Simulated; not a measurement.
# CH on Ge2Pt (010), part 3 of 3

Aim: for Ge2Pt, cut and relax a (010) slab, then compare the adsorption sites of CH.

DFT PBE, scalar-relativistic, plane waves, PAW. The steps go on from the part before.

## Step 7: CH put at a hollow (nearest Ge) site

The input, input.yaml:

```yaml
crystal:
  lattice:
    - [2.9980981686, 0.0, 0.0]
    - [0.0, 5.8248248589, 0.0]
    - [0.0, 0.0, 34.2475942279]
  atoms:
    - { symbol: Ge, position: [0.0, 0.1692850781, 0.248192616] }
    - { symbol: Pt, position: [0.5, 0.5, 0.2715759376] }
    - { symbol: Ge, position: [0.0, 0.8307149219, 0.2949592592] }
    - { symbol: Ge, position: [0.5, 0.3307149219, 0.3397753204] }
    - { symbol: Pt, position: [0.0, 0.0, 0.363158642] }
    - { symbol: Ge, position: [0.5, 0.6692850781, 0.3865419637] }
    - { symbol: Ge, position: [0.0, 0.1692850781, 0.4313580249] }
    - { symbol: Pt, position: [0.5, 0.4981392987, 0.4543429881] }
    - { symbol: Ge, position: [0.0, 0.8297609625, 0.4773409476] }
    - { symbol: Ge, position: [0.5, 0.3203813733, 0.521778844] }
    - { symbol: Pt, position: [0.0, -0.0063255154, 0.5460555276] }
    - { symbol: Ge, position: [0.5, 0.6639056762, 0.5675538678] }
    - { symbol: Ge, position: [0.0, 0.1621476118, 0.6147544099] }
    - { symbol: Pt, position: [0.5, 0.4954125342, 0.6338568304] }
    - { symbol: Ge, position: [0.0, 0.8107703003, 0.6582801884] }
    - { symbol: C, position: [0.0, 0.6005317896, 0.7032468506] }
    - { symbol: H, position: [0.0, 0.6005317896, 0.735365895] }
basis:
  ecutwfc: 420
kpoints:
  mp_grid: { grid: [10, 5, 1] }
hamiltonian:
  xc: pbe
scf:
  occupations: { method: gaussian, width: 0.1 }
output:
  forces: true
  eigenvalues: true
  write_density: true
  write_potential: true
  elf: true
  volumetric_format: npy
relax:
  adjacent_minimum: "off"
  f_tol: 0.03
  max_steps: 70
  constraints: [{ sites: [0, 1, 2, 3, 4, 5, 6] }]
efield:
  axis: 3
  dipole_correction: true
  ramp_width: 0.04
```

Started as:

```bash
dft run input.yaml --threads 4 --pin off --max-ram 10240MiB --backend cpu --events-out ev --progress --plain --runs-dir out
```

The log of the run:

```text
Warning: RAYON_NUM_THREADS=4 ignored (pool sized by the plan → 4); use --threads N
Engine: dft, x86_64-unknown-linux-gnu
Pseudopotentials: kind: paw
Pseudopotential: Ge, paw, valence charge 14, recommended cutoff 420 eV (normal), Ge.paw
Pseudopotential: Pt, paw, valence charge 18, recommended cutoff 420 eV (normal), Pt.paw
Pseudopotential: C, paw, valence charge 4, recommended cutoff 420 eV (normal), C.paw
Pseudopotential: H, paw, valence charge 1, recommended cutoff 420 eV (normal), H.paw
Functional definition: PBE
  parameter kappa = 0.804
  parameter beta = 0.06672455060314922
  exchange = pbe_x(kappa = kappa, mu = beta*pi^2/3)
  correlation = pbe_c(beta = beta)
Crystal: 17 atoms, lattice volume = 598.079 Å³
Basis set: ecut = 420 eV, 11531 PW (Γ), exchange–correlation on 48×80×480 points (8 copies of the dense FFT grid, shifted against one another)
Bands: 141, of which v1, the nominal top of the filled ones, is band 118 counted from 1 (117 counted from 0)
Symmetry: 2 space group operations
Space group: Pm (ITA 6), of the structure as read, at distance tolerance 8.4e-5 Å
k-points: 18 of 50 (time reversal used)
Non-local potential: Ge, projectors of the file, l = 0: 2, l = 1: 2, l = 2: 3, l = 3: 1
Non-local potential: Pt, projectors of the file, l = 0: 3, l = 1: 2, l = 2: 2, l = 3: 1
Non-local potential: C, projectors of the file, l = 0: 2, l = 1: 2, l = 2: 1
Non-local potential: H, projectors of the file, l = 0: 2, l = 1: 1
PAW form: soft (Blöchl's): semilocal exchange-correlation on the pseudo side does not see the compensation charge
PAW one-centre angular grid: Ge, 590 points (default); XC on 64 Gauss nodes
PAW one-centre angular grid: Pt, 590 points (default); XC on 64 Gauss nodes
PAW one-centre angular grid: C, 110 points (default); XC on 64 Gauss nodes
PAW one-centre angular grid: H, 110 points (default); XC on 64 Gauss nodes
Initial density: superposition of atomic densities (neutral atoms: chi_scale 0, normalization atom), corrected by the library's trained network
Initial wavefunctions: pseudopotential atomic-orbital guess
Functional: x = pbe(κ = 0.804, μ = 0.2195149727645171), c = pbe(β = 0.06672455060314922)
SCF iter   1: F=—  HF=-105831.285391 eV  |F-HF|=—  |Δ(HF+E_count)|=         —  Δρ=7.14e-3  dr2=5.97e0  ethr=1.77e-3  p=0.074 e·Å  D=2.23e-2 V/Å  ΔV_dip=-0.76 eV  dr2_dipole=4.12e0  V_vac-E_F(+/−)=3.91/4.67 eV  ⟨swp⟩=6.4  Hψ=9534  notcnv=0  defer=55
efield: sawtooth ramp at fractional position 0.9718 (placed from the atoms, in the widest stretch of the axis that holds none; the zero of the levels goes with the place), width 0.0400; the density the first Hamiltonian is built on has a dipole p = 0.074 e·Å; the dipole correction subtracts the counter field D = 2.23e-2 V/Å, which shifts the + side's vacuum level by -0.76 eV against the − side's; the planar-averaged density in the ramp window peaks in size at 8.0e-6 e/Å³
preconditioner: auto → LDOS  [metal: Δε(μ)=0.092 eV  Ē_g=18.160 eV  σ=0.100 eV  W_gap=0.44  n_scr=110 (ndim 8)  ℏωp=21.2 eV  f_vac=0.493  D(μ)=6.86/eV (n_scr^D=36)  β→1.0]
SCF iter   2: F=—  HF=-105831.184838 eV  |F-HF|=—  |Δ(HF+E_count)|=   1.01e-1  Δρ=2.07e-3  dr2=1.18e-1  ethr=1.77e-3  p=0.013 e·Å  D=3.94e-3 V/Å  ΔV_dip=-0.14 eV  dr2_dipole=4.52e-2  V_vac-E_F(+/−)=4.43/4.56 eV  ⟨swp⟩=1.3  Hψ=2942  notcnv=0  defer=151
SCF iter   3: F=—  HF=-105831.183270 eV  |F-HF|=—  |Δ(HF+E_count)|=   1.57e-3  Δρ=1.22e-3  dr2=2.63e-2  ethr=5.03e-5  p=0.018 e·Å  D=5.36e-3 V/Å  ΔV_dip=-0.18 eV  dr2_dipole=1.53e-3  V_vac-E_F(+/−)=4.37/4.55 eV  ⟨swp⟩=2.0  Hψ=3300  notcnv=0  defer=219
SCF iter   4: F=—  HF=-105831.179137 eV  |F-HF|=—  |Δ(HF+E_count)|=   4.13e-3  Δρ=2.82e-4  dr2=1.81e-3  ethr=1.12e-5  p=0.019 e·Å  D=5.87e-3 V/Å  ΔV_dip=-0.20 eV  dr2_dipole=5.84e-4  V_vac-E_F(+/−)=4.36/4.56 eV  ⟨swp⟩=2.4  Hψ=4110  notcnv=0  defer=219
SCF iter   5: F=—  HF=-105831.178993 eV  |F-HF|=—  |Δ(HF+E_count)|=   1.44e-4  Δρ=9.23e-5  dr2=9.39e-5  ethr=7.69e-7  p=0.020 e·Å  D=5.97e-3 V/Å  ΔV_dip=-0.20 eV  dr2_dipole=3.71e-5  V_vac-E_F(+/−)=4.36/4.56 eV  ⟨swp⟩=2.8  Hψ=3439  notcnv=0  defer=179
SCF iter   6: F=-105831.179022 eV  HF=-105831.179026 eV  |F-HF|=3.66e-6  |Δ(HF+E_count)|=   3.28e-5  Δρ=2.83e-5  dr2=8.58e-6  ethr=9.57e-9  p=0.020 e·Å  D=6.04e-3 V/Å  ΔV_dip=-0.21 eV  dr2_dipole=7.18e-7  V_vac-E_F(+/−)=4.36/4.56 eV  ⟨swp⟩=21.8  Hψ=27601  notcnv=0
SCF 1 converged in 6 iterations: F = -105831.179022 eV  dr2 = 8.58e-6
relax step   1: F+E_penalty+E_count = -105831.17902210 eV  Δ(F+E_penalty+E_count) = +0.000e0 eV  max|allowed force component| = 1.523e0 eV/Å  Δτ_max = 0.0000 Å  (6 SCF iters, dr2 threshold 2.25e-5 eV, accepted)
[... from here on, the SCF cycles and remarks between the steps are left out ...]
relax step   2: F+E_penalty+E_count = -105831.43313414 eV  Δ(F+E_penalty+E_count) = -2.541e-1 eV  max|allowed force component| = 7.694e-1 eV/Å  Δτ_max = 0.1929 Å  (5 SCF iters, dr2 threshold 1.00e-4 eV, accepted)
relax step   3: F+E_penalty+E_count = -105831.67424385 eV  Δ(F+E_penalty+E_count) = -2.411e-1 eV  max|allowed force component| = 1.161e0 eV/Å  Δτ_max = 0.1954 Å  (5 SCF iters, dr2 threshold 3.70e-5 eV, accepted)
relax step   4: F+E_penalty+E_count = -105832.03775785 eV  Δ(F+E_penalty+E_count) = -3.635e-1 eV  max|allowed force component| = 1.354e0 eV/Å  Δτ_max = 0.1964 Å  (5 SCF iters, dr2 threshold 1.00e-4 eV, accepted)
relax step   5: F+E_penalty+E_count = -105832.37406165 eV  Δ(F+E_penalty+E_count) = -3.363e-1 eV  max|allowed force component| = 1.244e0 eV/Å  Δτ_max = 0.1958 Å  (6 SCF iters, dr2 threshold 1.00e-4 eV, accepted)
relax step   6: F+E_penalty+E_count = -105832.56053635 eV  Δ(F+E_penalty+E_count) = -1.865e-1 eV  max|allowed force component| = 5.447e-1 eV/Å  Δτ_max = 0.1908 Å  (5 SCF iters, dr2 threshold 1.00e-4 eV, accepted)
relax step   7: F+E_penalty+E_count = -105832.67581382 eV  Δ(F+E_penalty+E_count) = -1.153e-1 eV  max|allowed force component| = 5.172e-1 eV/Å  Δτ_max = 0.2000 Å  (5 SCF iters, dr2 threshold 5.68e-5 eV, accepted)
relax step   8: F+E_penalty+E_count = -105832.75546436 eV  Δ(F+E_penalty+E_count) = -7.965e-2 eV  max|allowed force component| = 3.639e-1 eV/Å  Δτ_max = 0.1949 Å  (5 SCF iters, dr2 threshold 5.12e-5 eV, accepted)
relax step   9: F+E_penalty+E_count = -105832.78139540 eV  Δ(F+E_penalty+E_count) = -2.593e-2 eV  max|allowed force component| = 5.257e-1 eV/Å  Δτ_max = 0.1482 Å  (5 SCF iters, dr2 threshold 6.56e-5 eV, accepted)
relax step  10: F+E_penalty+E_count = -105832.80694525 eV  Δ(F+E_penalty+E_count) = -2.555e-2 eV  max|allowed force component| = 2.197e-1 eV/Å  Δτ_max = 0.0728 Å  (5 SCF iters, dr2 threshold 1.00e-4 eV, accepted)
relax step  11: F+E_penalty+E_count = -105832.85855877 eV  Δ(F+E_penalty+E_count) = -5.161e-2 eV  max|allowed force component| = 1.668e-1 eV/Å  Δτ_max = 0.1914 Å  (8 SCF iters, dr2 threshold 8.43e-6 eV, accepted)
relax step  12: F+E_penalty+E_count = -105832.89170258 eV  Δ(F+E_penalty+E_count) = -3.314e-2 eV  max|allowed force component| = 1.513e-1 eV/Å  Δτ_max = 0.1955 Å  (7 SCF iters, dr2 threshold 4.86e-6 eV, accepted)
relax step  13: F+E_penalty+E_count = -105832.89531437 eV  Δ(F+E_penalty+E_count) = -3.612e-3 eV  max|allowed force component| = 5.285e-1 eV/Å  Δτ_max = 0.1939 Å  (6 SCF iters, dr2 threshold 1.32e-5 eV, accepted)
relax step  14: F+E_penalty+E_count = -105832.93830042 eV  Δ(F+E_penalty+E_count) = -4.299e-2 eV  max|allowed force component| = 1.462e-1 eV/Å  Δτ_max = 0.1703 Å  (5 SCF iters, dr2 threshold 1.00e-4 eV, accepted)
relax step  15: F+E_penalty+E_count = -105832.94283261 eV  Δ(F+E_penalty+E_count) = -4.532e-3 eV  max|allowed force component| = 6.815e-2 eV/Å  Δτ_max = 0.0475 Å  (6 SCF iters, dr2 threshold 1.63e-6 eV, accepted)
relax step  16: F+E_penalty+E_count = -105832.94124564 eV  Δ(F+E_penalty+E_count) = +1.587e-3 eV  max|allowed force component| = 1.360e-1 eV/Å  Δτ_max = 0.0391 Å  (7 SCF iters, rejected (line search))
relax step  17: F+E_penalty+E_count = -105832.94365743 eV  Δ(F+E_penalty+E_count) = -8.248e-4 eV  max|allowed force component| = 1.367e-2 eV/Å  Δτ_max = 0.0195 Å  (7 SCF iters, accepted)
WARN: The output density's exchange-correlation potential varies sharply where the density is thin. Do not read a vacuum level from v_tot or v_xc, or from such a field of the output density. On a cell that repeats whose density bears no net charge and no dipole along the vacuum's axis use v_es (v_loc + v_h of the components); under efield.dipole_correction with no amplitude use v_es + v_field, which holds any external_charges[].barrier, or the levels of the report's work_function block, which leave it out; under a non-zero efield.amplitude the vacuum is tilted and has no level; on a cell that repeats and bears such a dipole with no correction it is tilted too, and efield.dipole_correction with no amplitude gives each side of its ramp a level where efield: is served; in a cell that repeats whose density bears a net charge (total_charge, or a fill off its count) it is curved and has none; of a slab under crystal.periodic whose density bears no net charge use v_es, which has a level on each side, short of where the two are joined; of another it falls or rises all the way out and has none; of a slab beside external_charges read slab_vacuum_level instead, which it has where they leave it neutral. The grid or the basis barely resolves most such structure, and the values can differ between equally converged runs; as a rule a tighter scf.convergence.dr2_threshold does not remove it. Where the density itself ripples (under the LDA too) a higher basis.ecutwfc lessens it. The files hold the spikes' plane waves up to the density's cutoff. Files: v_tot_of_output_density and the like, and their columns of v_z.tsv (output.write_potential); v_xc_of_output_density and the like, and their columns of v_comp_z.tsv (output.write_potential_components). Measured: with its Gaussian average of σ = 0.25 Å subtracted twice, the exchange-correlation potential is over 0.1 eV at 1 of the grid points where the equally averaged density (valence and model cores) is under 1e-3 e/Å³, and 0.124 eV at the most among them, at an averaged density of 5.0e-9 e/Å³. The input density's (outcome.potential() and, of a run that writes arrays, v_tot and v_xc) is over 0.1 eV, so measured, at 8 points of its own thin density, 0.109 eV at the most. See output.write_potential in the manual, Limitations
SCF converged after 7 iterations
Free energy (F): -105832.943657 eV
Harris-Foulkes:  -105832.943657 eV  (|F-HF|=3.07e-8)
Internal energy: -105832.911969 eV  (E = F + TS)
E sigma→0 (E₀):  -105832.927813 eV
Entropy (-TS):   -0.031688 eV (-1.864 meV/atom)
Fermi energy:    4.113549 eV
Dipole field:    D = 0.008396 V/Å  (p = 0.027750 e·Å, saw-weighted, corrected)
Work function:   Φ+ = 4.2805 eV   Φ− = 4.5680 eV
Levels:          The Fermi level and band energies are counted from a zero that moves with the ramp; work functions are not
--- Per-component energies (eV) ---
  E_band       = -4509.828991
  E_kinetic    = 4395.888748
  E_local      = -493828.242178  (includes V_loc(G=0)·N_el)
  E_nonlocal   = 5194.713954
  E_hartree    = 243255.004802
  E_xc         = -2120.170586
  E_vxc        = -2228.945050  (∫ρ·V_xc dr)
  E_paw        = -67555.175250  (= ΣΔE_a)
  E_vpaw       = -4555.383730  (= ΣTr[D̂ρ^β])
  E_aug_tail   = 0.003098  (compensation charges beyond the density's cutoff)
  E_efield     = 0.000116  (sawtooth field / dipole correction)
  E_vefield    = 2.130721  (∫n·V_field dr)
  E_ewald      = 204825.065327
  E_smearing   = -0.031688  (= −TS)
  E_closure    = 0.000000  (closes the sum)
  Σ components = -105832.943657   (vs F -105832.943657, Δ=0.00e0)
--- Forces (eV/Å), atoms counted from 1 ---
  atom   1  Ge     0.00000000     0.49351820     0.12096896
  atom   2  Pt     0.00000000    -0.31914955     0.48110048
  atom   3  Ge     0.00000000    -0.29164405    -0.24254407
  atom   4  Ge     0.00000000    -0.00213522    -0.24308847
  atom   5  Pt     0.00000000     0.04063200    -0.09952148
  atom   6  Ge     0.00000000     0.22463090     0.00259137
  atom   7  Ge     0.00000000    -0.15189891    -0.01384143
  atom   8  Pt     0.00000000    -0.00111372    -0.00165786
  atom   9  Ge     0.00000000    -0.00189246    -0.00074842
  atom  10  Ge     0.00000000     0.00757559     0.00062577
  atom  11  Pt     0.00000000     0.00699027    -0.00278947
  atom  12  Ge     0.00000000    -0.01366772     0.00935138
  atom  13  Ge     0.00000000     0.00305251    -0.00528070
  atom  14  Pt     0.00000000    -0.00152270    -0.00965029
  atom  15  Ge     0.00000000     0.00476465     0.00924870
  atom  16  C      0.00000000     0.00712851    -0.00813680
  atom  17  H      0.00000000    -0.00527732     0.00335197
  max |Σ_I F_I| component: 2.04e-5 eV/Å
--- Band table (eV; the first three rows and the last of 18) ---
  k-point 0: bands = ["-94.8295", "-94.7538", "-94.6899", "-94.6743", "-94.4089", "-49.1947", "-49.0955", "-49.0885", "-49.0101", "-49.0042", "-48.9382", "-48.9043", "-48.8824", "-48.8757", "-48.8277", "-48.8065", "-48.7997", "-48.7760", "-48.6077", "-48.5106", "-20.6971", "-20.6930", "-20.6269", "-20.6268", "-20.6227", "-20.6227", "-20.5973", "-20.5889", "-20.5843", "-20.5814", "-20.5174", "-20.5020", "-20.4969", "-20.4875", "-20.4834", "-20.4482", "-20.4347", "-20.4295", "-20.4287", "-20.4222", "-20.4176", "-20.4118", "-20.4113", "-20.4111", "-20.4007", "-20.3980", "-20.3966", "-20.3920", "-20.3901", "-20.3886", "-20.3839", "-20.3822", "-20.3782", "-20.3757", "-20.3622", "-20.3596", "-20.3558", "-20.3457", "-20.3456", "-20.3279", "-20.2950", "-20.2928", "-20.2882", "-20.2692", "-20.2607", "-20.2086", "-20.1543", "-20.1091", "-20.0826", "-20.0780", "-8.9446", "-8.0561", "-7.6165", "-6.9099", "-6.2767", "-5.7281", "-4.5231", "-4.3458", "-4.2605", "-4.0835", "-3.9859", "-2.6268", "-2.3630", "-2.0263", "-1.5561", "-1.3976", "-1.2983", "-0.9880", "-0.7707", "-0.6132", "-0.4861", "-0.2510", "-0.0738", "0.0431", "0.1723", "0.3949", "0.5772", "0.7337", "0.8815", "0.9158", "1.0035", "1.0358", "1.1119", "1.2002", "1.2835", "1.4484", "1.5958", "1.6273", "1.6453", "1.6733", "1.7124", "1.9681", "2.0515", "2.3196", "2.8943", "3.5475", "3.8204", "4.7281", "4.9709", "5.8196", "6.4795", "6.5371", "6.9420", "7.4175", "7.9620", "8.0516", "8.1039", "8.2305", "8.5327", "8.6219", "8.8177", "8.9444", "9.1030", "9.2982", "9.4097", "9.5261", "9.7658", "9.9197", "10.4987", "10.5569", "10.8205"]
[... 3 lines left out ...]
--- Relaxed structure (17 steps of the walk, 16 accepted, 0 SCFs on fresh bases) ---
  F+E_penalty+E_count = -105832.94365743 eV   max|allowed force component| = 1.367e-2 eV/Å
  atoms:
    - { symbol: Ge, position: [0.0, 0.1692850781, 0.24819261599999995] }
    - { symbol: Pt, position: [0.5, 0.5, 0.27157593759999993] }
    - { symbol: Ge, position: [0.0, 0.8307149219, 0.2949592592] }
    - { symbol: Ge, position: [0.5, 0.3307149219, 0.33977532039999997] }
    - { symbol: Pt, position: [0.0, 0.0, 0.3631586419999999] }
    - { symbol: Ge, position: [0.5, 0.6692850781, 0.38654196369999994] }
    - { symbol: Ge, position: [0.0, 0.1692850781, 0.43135802489999997] }
    - { symbol: Pt, position: [0.5, 0.49851850742309944, 0.4543172904304315] }
    - { symbol: Ge, position: [0.0, 0.8311603217050798, 0.4778835873878659] }
    - { symbol: Ge, position: [0.5, 0.3195519601271329, 0.521170806983444] }
    - { symbol: Pt, position: [0.0, -0.0029043156194664328, 0.547193227777264] }
    - { symbol: Ge, position: [0.5, 0.6613833460642622, 0.5670041124043139] }
    - { symbol: Ge, position: [0.0, 0.19041849103652028, 0.6137835665403459] }
    - { symbol: Pt, position: [0.5, 0.5307209181645118, 0.6369825669813305] }
    - { symbol: Ge, position: [0.0, 0.9874917571992636, 0.6799706221176213] }
    - { symbol: C, position: [0.0, 0.6522577413685543, 0.6726096816483483] }
    - { symbol: H, position: [0.0, 0.5649685568445411, 0.7012589024414566] }
```

Run time: 15 min. Hardware: 4 threads of Intel Xeon Platinum 8259CL at 2.50GHz (Skylake/Cascade Lake), shared host; peak memory 2.7 GiB.

Relaxation path:

```
step  E - E(step 1) (eV/cell)  largest force component (eV/Å)
   1                   0.0000                          1.5227
   2                  -0.2541                          0.7694
   3                  -0.4952                          1.1609
   4                  -0.8587                          1.3542
   5                  -1.1950                          1.2445
   6                  -1.3815                          0.5447
   7                  -1.4968                          0.5172
   8                  -1.5764                          0.3639
   9                  -1.6024                          0.5257
  10                  -1.6279                          0.2197
  11                  -1.6795                          0.1668
  12                  -1.7127                          0.1513
  13                  -1.7163                          0.5285
  14                  -1.7593                          0.1462
  15                  -1.7638                          0.0682
  16                  -1.7622                          0.1360
  17                  -1.7646                          0.0137
```

Step 1 is the start. Step 16 was tried and not accepted.

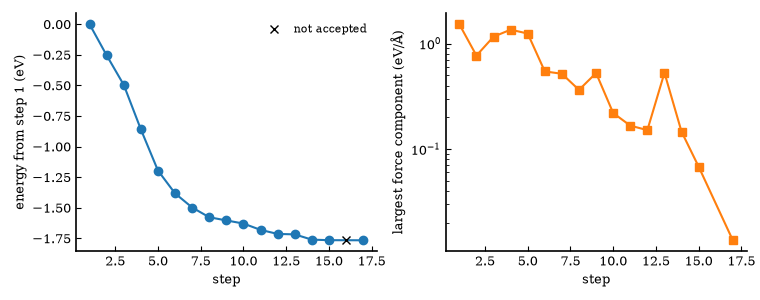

Energy and largest force along the relaxation.

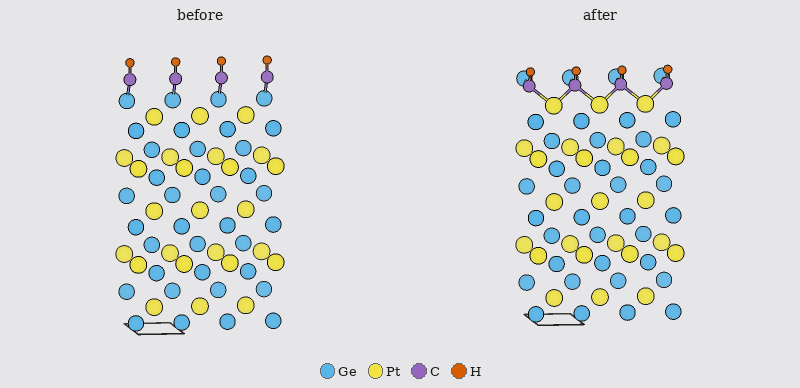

The structure before (left) and after (right) the relaxation, drawn at the same scale.

From the log: work function 4.28 eV (top face), 4.57 eV (bottom face); dipole along +c 0.028 e·Å per cell.

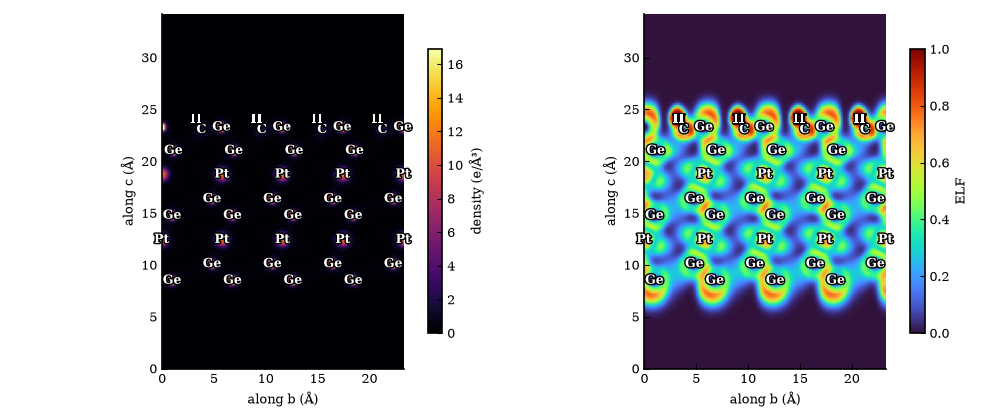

Density (left) and ELF (right) in a lattice plane of the grid's cell (edges 5.82 and 34.25 Å, at 0.000 of the third edge), which holds Ge and Pt and C and H. Only atoms in the plane are labelled; the density scale stops at 16.91 e/Å³. Both are smooth fields of the valence electrons: close to the nuclei they are not physical.

The highest ELF values outside the cores: 1.00 at H; 0.88 on the C–Ge line, 0.7 Å from C; 0.81 on the C–Pt line, 0.7 Å from C.

## Step 8: CH: energies by site

E_ads = E(slab + CH) − E(slab) − E(free CH), negative where bound. The free CH was computed alone in a box, spin-polarised where it has unpaired electrons: -260.360 eV. Places are fractions of a and b; there is one adsorbate per 17.5 Å². Heights count from the highest slab atom, and bonded means within 1.25 times the sum of covalent radii.

```csv
start,ends at,E_ads (eV),height (Å),shortest contact (Å),"Δφ, top (eV)",Δ dipole (e·Å),in one piece
"top (Ge) at (0.00, 0.81)","(0.00, 0.82), 1 bonded",-3.17,1.80,C–Ge 1.80,-0.30,+0.030,yes
"hollow (nearest Ge) at (0.00, 0.60)","(0.00, 0.65), 3 bonded",-4.83,-0.25,C–Ge 1.97,-0.24,+0.024,yes
```

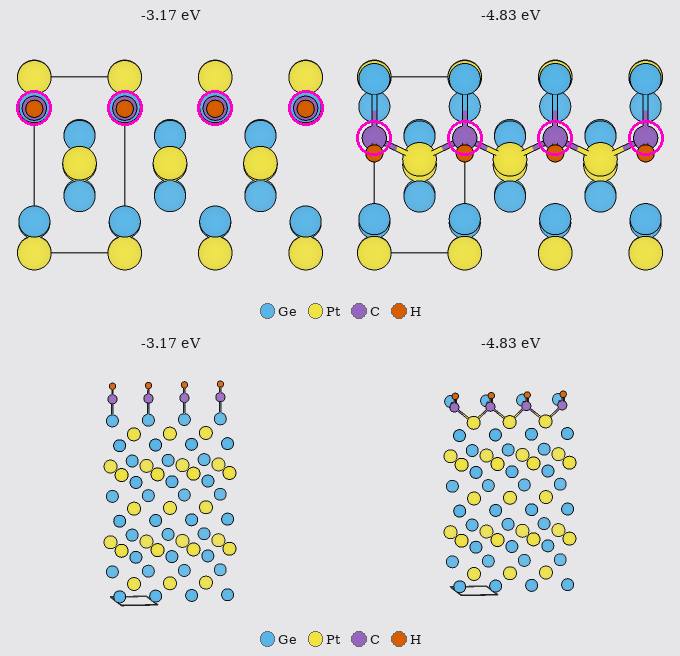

The relaxed ends in the table's order, from above (the anchoring atom ringed) and from the side. 3×1 surface cells are drawn, with atoms on the cell's edges repeated; the outline under the slab is one cell, and the vacuum is left out.

## Step 9: Results

The summary covers parts 1 to 3.

| quantity | value |
| --- | --- |
| clean slab: work function | 4.52 eV (top face), 4.56 eV (bottom face) |
| CH: lowest end | E_ads -4.83 eV, from the hollow (nearest Ge) start, 3 bonded, -0.25 Å high |

What this shows: CH binds with 4.83 eV at best, a strong chemical bond; the ends span 1.66 eV. The surface itself gives way, with a slab atom moving 1.3 Å. It lowers the work function by 0.24 eV, as a dipole layer with its positive end outwards does. The slab runs have no spin polarisation, while the free adsorbate has its spin; a moment that survived on the surface would lower E_ads. A start on a symmetric site keeps its symmetry, so an end may be a saddle point and not a minimum. The runs treat Pt without spin-orbit coupling.
